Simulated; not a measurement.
## ZrS: single-point calculation

The run: single-point calculation of ZrS (slab, 12 atoms in the cell). Method and program: DFT PBE, scalar-relativistic, plane waves, PAW, no spin polarisation.

The structure derives from an entry of the Crystallography Open Database. It belongs to a series of runs on one base structure; here: k mesh: [2, 2, 1]. Figures and captions count atoms from 1; the log counts them from 0 in places.

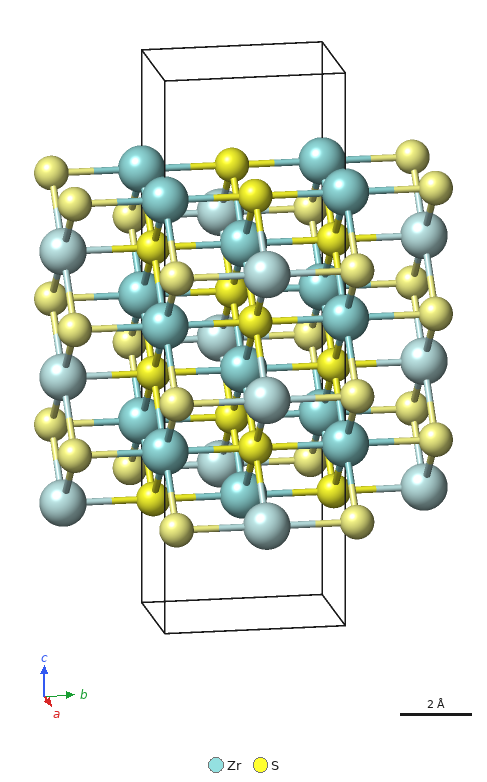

The structure (ball-and-stick view of the cell of the calculation, with the vacuum cut short, seen slightly off an axis; neighbours outside the cell are drawn fainter). An atom can appear more than once, as a periodic image. Near neighbours in the periodic cell (some may lie outside the picture): Zr has 4 S at 2.61 Å; S has 4 Zr at 2.61 Å; Zr has 6 S at 2.61 Å; S has 6 Zr at 2.61 Å.

**Input file**
```yaml
crystal:
  lattice:
    - [3.6971220901, 0.0, 0.0]
    - [0.0, 5.2285202016, 0.0]
    - [0.0, 0.0, 24.2428052253]
  atoms:
    - { symbol: Zr, position: [0.5, 0.5, 0.3093701381] }
    - { symbol: S, position: [0.5, 0.0, 0.3093701381] }
    - { symbol: Zr, position: [0.0, 0.0, 0.3856220828] }
    - { symbol: S, position: [0.0, 0.5, 0.3856220828] }
    - { symbol: Zr, position: [0.5, 0.5, 0.4618740276] }
    - { symbol: S, position: [0.5, 0.0, 0.4618740276] }
    - { symbol: Zr, position: [0.0, 0.0, 0.5381259724] }
    - { symbol: S, position: [0.0, 0.5, 0.5381259724] }
    - { symbol: Zr, position: [0.5, 0.5, 0.6143779172] }
    - { symbol: S, position: [0.5, 0.0, 0.6143779172] }
    - { symbol: Zr, position: [0.0, 0.0, 0.6906298619] }
    - { symbol: S, position: [0.0, 0.5, 0.6906298619] }
basis:
  ecutwfc: 420
kpoints:
  mp_grid: { grid: [2, 2, 1] }
hamiltonian:
  xc: pbe
scf:
  occupations: { method: gaussian, width: 0.1 }
output:
  forces: true
  stress: true
  eigenvalues: true
efield:
  axis: 3
  dipole_correction: true
  ramp_width: 0.04
```

Run on 1 thread of AMD EPYC (Zen 5), 32 GiB of memory available, shared host.

Launch command:
```bash
dft run input.yaml --threads 1 --pin off --max-ram 2560MiB --backend cpu --events-out ev --progress --plain --runs-dir out
```

**Output**
```
Engine: dft, x86_64-unknown-linux-gnu
Pseudopotentials: kind: paw
Pseudopotential: Zr, paw, valence charge 12, recommended cutoff 420 eV (normal), Zr.paw
Pseudopotential: S, paw, valence charge 6, recommended cutoff 420 eV (normal), S.paw
Functional definition: PBE
  parameter kappa = 0.804
  parameter beta = 0.06672455060314922
  exchange = pbe_x(kappa = kappa, mu = beta*pi^2/3)
  correlation = pbe_c(beta = beta)
Crystal: 12 atoms, lattice volume = 468.625 Å³
Basis set: ecut = 420 eV, 9177 PW (Γ), exchange–correlation on 50×72×360 points (8 copies of the dense FFT grid, shifted against one another)
Bands: 66, of which v1, the nominal top of the filled ones, is band 54 counted from 1 (53 counted from 0)
Symmetry: 4 space group operations
k-points: 4
Non-local potential: Zr, projectors of the file, l = 0: 3, l = 1: 2, l = 2: 2, l = 3: 2
Non-local potential: S, projectors of the file, l = 0: 2, l = 1: 2, l = 2: 2
PAW form: soft (Blöchl's): semilocal exchange-correlation on the pseudo side does not see the compensation charge
PAW one-centre angular grid: Zr, 590 points (default); XC on 64 Gauss nodes
PAW one-centre angular grid: S, 110 points (default); XC on 64 Gauss nodes
Initial density: superposition of atomic densities (neutral atoms: chi_scale 0, normalization atom), corrected by the library's trained network
Initial wavefunctions: pseudopotential atomic-orbital guess
Functional: x = pbe(κ = 0.804, μ = 0.2195149727645171), c = pbe(β = 0.06672455060314922)
SCF iter   1: F=—  HF=-30528.839399 eV  |F-HF|=—  |Δ(HF+E_count)|=         —  Δρ=7.56e-3  dr2=7.23e-1  ethr=1.77e-3  p=0.000 e·Å  D=6.40e-14 V/Å  ΔV_dip=-0.00 eV  dr2_dipole=1.16e-8  V_vac-E_F(+/−)=3.48/3.48 eV  ⟨swp⟩=8.0  Hψ=1173  notcnv=0
efield: sawtooth ramp at fractional position 0.9800 (placed from the atoms, in the widest stretch of the axis that holds none; the zero of the levels goes with the place), width 0.0400; the density the first Hamiltonian is built on has a dipole p = 0.000 e·Å; the dipole correction subtracts the counter field D = 6.40e-14 V/Å, which shifts the + side's vacuum level by -0.00 eV against the − side's; the planar-averaged density in the ramp window peaks in size at 1.7e-5 e/Å³
preconditioner: auto → LDOS  [metal: Δε(μ)=0.065 eV  Ē_g=7.402 eV  σ=0.100 eV  W_gap=0.34  n_scr=72 (ndim 8)  ℏωp=13.3 eV  f_vac=0.464  D(μ)=19.40/eV (n_scr^D=166)  β→1.0]
SCF iter   2: F=—  HF=-30528.758778 eV  |F-HF|=—  |Δ(HF+E_count)|=   8.06e-2  Δρ=4.06e-3  dr2=2.08e-1  ethr=6.70e-4  p=-0.000 e·Å  D=-8.61e-5 V/Å  ΔV_dip=0.00 eV  dr2_dipole=3.45e-4  V_vac-E_F(+/−)=3.56/3.56 eV  ⟨swp⟩=2.5  Hψ=444  notcnv=0  defer=20
SCF iter   3: F=—  HF=-30528.747299 eV  |F-HF|=—  |Δ(HF+E_count)|=   1.15e-2  Δρ=1.27e-3  dr2=1.93e-2  ethr=1.92e-4  p=-0.001 e·Å  D=-2.42e-4 V/Å  ΔV_dip=0.01 eV  dr2_dipole=2.95e-5  V_vac-E_F(+/−)=3.58/3.57 eV  ⟨swp⟩=2.2  Hψ=349  notcnv=0  defer=20
SCF iter   4: F=—  HF=-30528.747219 eV  |F-HF|=—  |Δ(HF+E_count)|=   8.06e-5  Δρ=6.27e-4  dr2=7.04e-3  ethr=1.79e-5  p=-0.000 e·Å  D=-1.82e-4 V/Å  ΔV_dip=0.00 eV  dr2_dipole=5.53e-5  V_vac-E_F(+/−)=3.62/3.62 eV  ⟨swp⟩=2.0  Hψ=356  notcnv=0  defer=20
SCF iter   5: F=—  HF=-30528.746787 eV  |F-HF|=—  |Δ(HF+E_count)|=   4.31e-4  Δρ=2.45e-4  dr2=1.23e-3  ethr=6.52e-6  p=-0.000 e·Å  D=-1.52e-4 V/Å  ΔV_dip=0.00 eV  dr2_dipole=3.53e-5  V_vac-E_F(+/−)=3.63/3.63 eV  ⟨swp⟩=2.0  Hψ=374  notcnv=0  defer=20
SCF iter   6: F=—  HF=-30528.746786 eV  |F-HF|=—  |Δ(HF+E_count)|=   1.45e-6  Δρ=7.82e-5  dr2=7.67e-5  ethr=1.14e-6  p=-0.000 e·Å  D=-1.20e-4 V/Å  ΔV_dip=0.00 eV  dr2_dipole=1.04e-5  V_vac-E_F(+/−)=3.64/3.64 eV  ⟨swp⟩=2.5  Hψ=371  notcnv=0  defer=20
SCF iter   7: F=—  HF=-30528.746937 eV  |F-HF|=—  |Δ(HF+E_count)|=   1.51e-4  Δρ=3.97e-5  dr2=4.07e-5  ethr=7.11e-8  p=-0.000 e·Å  D=-7.36e-5 V/Å  ΔV_dip=0.00 eV  dr2_dipole=2.41e-6  V_vac-E_F(+/−)=3.65/3.64 eV  ⟨swp⟩=2.5  Hψ=440  notcnv=0  defer=20
SCF iter   8: F=—  HF=-30528.746941 eV  |F-HF|=—  |Δ(HF+E_count)|=   4.08e-6  Δρ=2.14e-5  dr2=1.42e-5  ethr=3.77e-8  p=-0.000 e·Å  D=-4.94e-5 V/Å  ΔV_dip=0.00 eV  dr2_dipole=8.35e-7  V_vac-E_F(+/−)=3.65/3.65 eV  ⟨swp⟩=2.0  Hψ=254  notcnv=0  defer=20
SCF iter   9: F=—  HF=-30528.746942 eV  |F-HF|=—  |Δ(HF+E_count)|=   8.20e-7  Δρ=7.67e-6  dr2=1.23e-6  ethr=1.32e-8  p=-0.000 e·Å  D=-1.34e-5 V/Å  ΔV_dip=0.00 eV  dr2_dipole=2.07e-9  V_vac-E_F(+/−)=3.65/3.65 eV  ⟨swp⟩=1.8  Hψ=262  notcnv=0  defer=20
SCF iter  10: F=—  HF=-30528.746942 eV  |F-HF|=—  |Δ(HF+E_count)|=   1.07e-7  Δρ=3.34e-6  dr2=1.71e-7  ethr=1.14e-9  p=-0.000 e·Å  D=-7.04e-6 V/Å  ΔV_dip=0.00 eV  dr2_dipole=9.95e-11  V_vac-E_F(+/−)=3.65/3.65 eV  ⟨swp⟩=2.2  Hψ=362  notcnv=0  defer=20
SCF iter  11: F=-30528.746942 eV  HF=-30528.746942 eV  |F-HF|=6.64e-8  |Δ(HF+E_count)|=  6.84e-10  Δρ=1.55e-6  dr2=6.80e-8  ethr=9.26e-11  p=-0.000 e·Å  D=-1.01e-6 V/Å  ΔV_dip=0.00 eV  dr2_dipole=1.08e-8  V_vac-E_F(+/−)=3.65/3.65 eV  ⟨swp⟩=13.2  Hψ=1245  notcnv=0
SCF 1 converged in 11 iterations: F = -30528.746942 eV  dr2 = 6.80e-8
  greatest PAW one-centre occupation: 0.996 electrons in one spin orbital (limit 2), on the Zr atom at site 10 (counted from 0), in its partial waves of l = 0
```

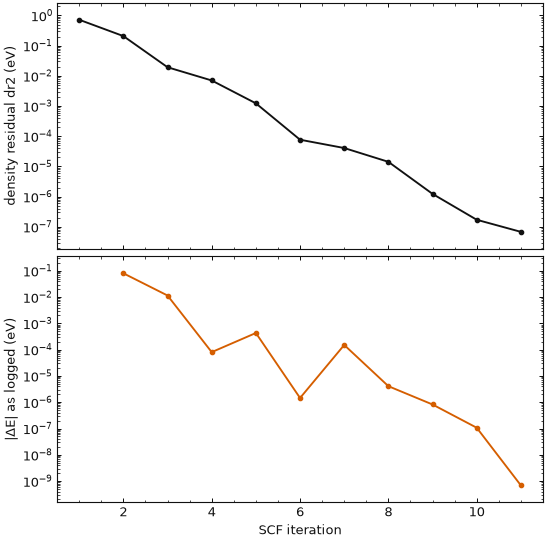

Convergence of the self-consistent field: density residual dr2 and size of the energy change against the SCF iteration. The residual falls at every step.

```
SCF converged after 11 iterations
Free energy (F): -30528.746942 eV
Harris-Foulkes:  -30528.746942 eV  (|F-HF|=6.64e-8)
Internal energy: -30528.649771 eV  (E = F + TS)
E sigma→0 (E₀):  -30528.698357 eV
Entropy (-TS):   -0.097171 eV (-8.098 meV/atom)
Fermi energy:    4.846558 eV
Dipole field:    D = -0.000092 V/Å  (p = -0.000239 e·Å, saw-weighted, corrected)
Work function:   Φ+ = 3.6486 eV   Φ− = 3.6464 eV
Levels:          The Fermi level and band energies are counted from a zero that moves with the ramp; work functions are not
--- Per-component energies (eV) ---
  E_band       = -1477.723469
  E_kinetic    = 2657.274990
  E_local      = -69669.836218  (includes V_loc(G=0)·N_el)
  E_nonlocal   = 646.414887
  E_hartree    = 33539.825755
  E_xc         = -1559.229421
  E_vxc        = -1679.759293  (∫ρ·V_xc dr)
  E_paw        = -21326.241303  (= ΣΔE_a)
  E_vpaw       = -511.416455  (= ΣTr[D̂ρ^β])
  E_aug_tail   = 0.000162  (compensation charges beyond the density's cutoff)
  E_efield     = 0.000000  (sawtooth field / dipole correction)
  E_vefield    = 0.000000  (∫n·V_field dr)
  E_ewald      = 25183.141377
  E_smearing   = -0.097171  (= −TS)
  E_closure    = -0.000000  (closes the sum)
  Σ components = -30528.746942   (vs F -30528.746942, Δ=0.00e0)
--- Forces (eV/Å), atoms counted from 1 ---
  atom   1  Zr     0.00000000     0.00000000     0.97452786
  atom   2  S      0.00000000     0.00000000    -1.30435389
  atom   3  Zr     0.00000000     0.00000000    -0.35744337
  atom   4  S      0.00000000     0.00000000     0.14901787
  atom   5  Zr     0.00000000     0.00000000     0.52307604
  atom   6  S      0.00000000     0.00000000     0.09662718
  atom   7  Zr     0.00000000     0.00000000    -0.52306973
  atom   8  S      0.00000000     0.00000000    -0.09661930
  atom   9  Zr     0.00000000     0.00000000     0.35742569
  atom  10  S      0.00000000     0.00000000    -0.14904742
  atom  11  Zr     0.00000000     0.00000000    -0.97446901
  atom  12  S      0.00000000     0.00000000     1.30438144
  max |Σ_I F_I| component: 5.34e-5 eV/Å
--- Stress (GPa, compression-positive) ---
       -2.031693       0.000000       0.000000
        0.000000      -3.343614       0.000000
        0.000000       0.000000       1.046100
  P = ⅓ Tr σ = -1.4431 GPa (-14.431 kbar)
--- Band table (eV) ---
  k-point 0: bands = ["-45.4876", "-45.4696", "-45.2567", "-45.2567", "-45.0547", "-45.0545", "-23.6632", "-23.6041", "-23.5822", "-23.5610", "-23.5280", "-23.5260", "-23.3444", "-23.3424", "-23.3342", "-23.3312", "-23.2426", "-23.2425", "-23.1777", "-23.1765", "-23.1214", "-23.1201", "-23.0956", "-23.0800", "-10.9497", "-10.3985", "-10.1613", "-10.0037", "-8.9854", "-8.9448", "-2.1699", "-2.0558", "-1.4941", "-1.1767", "-0.9602", "-0.8533", "-0.7988", "-0.6324", "-0.6085", "-0.1530", "0.1337", "0.1558", "0.8131", "0.8812", "0.9857", "1.3322", "1.5251", "1.8276", "2.2351", "3.3048", "3.4772", "3.6892", "4.0921", "4.1027", "4.1524", "4.3243", "4.6873", "4.7899", "4.8474", "4.9004", "4.9088", "5.1762", "5.4092", "5.6011", "5.6970", "5.7071"]
  k-point 1: bands = ["-45.4783", "-45.4783", "-45.2562", "-45.2562", "-45.0550", "-45.0550", "-23.6832", "-23.6832", "-23.5521", "-23.5521", "-23.5317", "-23.5317", "-23.3504", "-23.3504", "-23.3439", "-23.3438", "-23.2363", "-23.2363", "-23.1909", "-23.1909", "-23.1286", "-23.1286", "-23.0623", "-23.0623", "-10.2814", "-10.2814", "-9.8425", "-9.8425", "-8.6681", "-8.6681", "-2.9456", "-2.9456", "-2.0978", "-2.0977", "-1.5287", "-1.5287", "-1.0063", "-1.0063", "-0.9991", "-0.9991", "-0.4095", "-0.4095", "-0.2218", "-0.2218", "0.6314", "0.6314", "1.2841", "1.2841", "2.6879", "2.6879", "4.1886", "4.1886", "4.8534", "4.8534", "5.0625", "5.0625", "5.6226", "5.6226", "5.8328", "5.8328", "5.9335", "5.9335", "6.0782", "6.0782", "6.1449", "6.1449"]
  k-point 2: bands = ["-45.4694", "-45.4694", "-45.2484", "-45.2484", "-45.0462", "-45.0462", "-23.7427", "-23.7427", "-23.5669", "-23.5668", "-23.5394", "-23.5394", "-23.3887", "-23.3886", "-23.3335", "-23.3335", "-23.2995", "-23.2994", "-23.2681", "-23.2680", "-23.2090", "-23.2090", "-23.0474", "-23.0474", "-10.2248", "-10.2248", "-10.0266", "-10.0266", "-8.7747", "-8.7747", "-2.2295", "-2.2295", "-1.7443", "-1.7443", "-1.0837", "-1.0837", "-0.7187", "-0.7187", "-0.5687", "-0.5687", "-0.1823", "-0.1823", "0.4009", "0.4009", "0.7621", "0.7621", "0.9935", "0.9935", "1.9692", "1.9692", "3.1962", "3.1962", "4.4941", "4.4941", "4.9921", "4.9921", "5.5164", "5.5164", "5.7609", "5.7609", "6.1007", "6.1007", "6.1949", "6.1949", "6.3589", "6.3589"]
  k-point 3: bands = ["-45.4693", "-45.4693", "-45.2483", "-45.2482", "-45.0460", "-45.0460", "-23.7758", "-23.7758", "-23.5711", "-23.5711", "-23.5373", "-23.5373", "-23.4088", "-23.4088", "-23.3687", "-23.3687", "-23.3046", "-23.3046", "-23.2285", "-23.2285", "-23.1857", "-23.1857", "-23.0547", "-23.0547", "-9.9085", "-9.9085", "-9.6979", "-9.6979", "-8.4326", "-8.4326", "-3.0218", "-3.0218", "-2.1805", "-2.1805", "-1.3864", "-1.3864", "-1.3003", "-1.3003", "-1.2125", "-1.2125", "-1.1500", "-1.1500", "-0.4152", "-0.4152", "-0.1307", "-0.1307", "0.4858", "0.4858", "4.6598", "4.6598", "4.9123", "4.9123", "5.0393", "5.0393", "5.5913", "5.5913", "5.6627", "5.6627", "6.0203", "6.0203", "6.2380", "6.2380", "6.3131", "6.3131", "6.4682", "6.4682"]
```

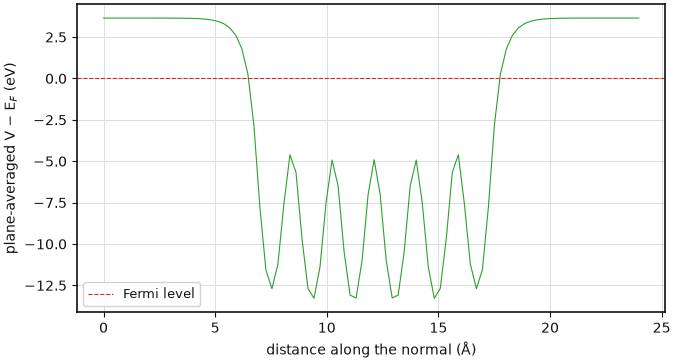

Plane average of the electrostatic potential energy of an electron across the cell, from the Fermi level. The vacuum level lies 3.65 eV above the Fermi level.

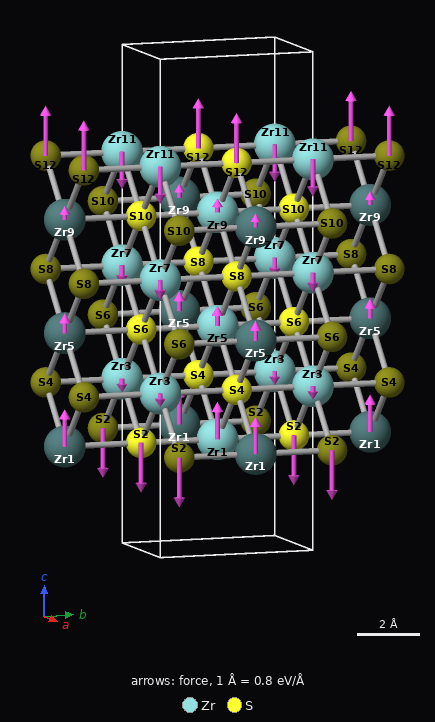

Forces on the atoms as pink arrows (ball-and-stick view of the cell of the calculation, with the vacuum cut short, seen slightly off an axis; neighbours outside the cell are drawn fainter; atoms are numbered from 1 in the order of the input). The largest act on S2, S12 (1.30 eV/Å); Zr1, Zr11 (0.97 eV/Å); Zr5, Zr7 (0.52 eV/Å). 

**Summary**

- outcome: converged
- electrons treated: 108
- free energy: −30528.7469 eV
- work function, top face: 3.65 eV
- work function, bottom face: 3.65 eV
- Fermi energy: 4.847 eV
- gap on the k-point mesh: none (metallic)
- work function (upper face): 3.65 eV
- largest force (length of the vector): 1.304 eV/Å
- wall time: 3 s
- peak memory: 0.7 GiB

**Remarks**

The k-point mesh may be coarse for a cell of this size, so the results may not be converged.
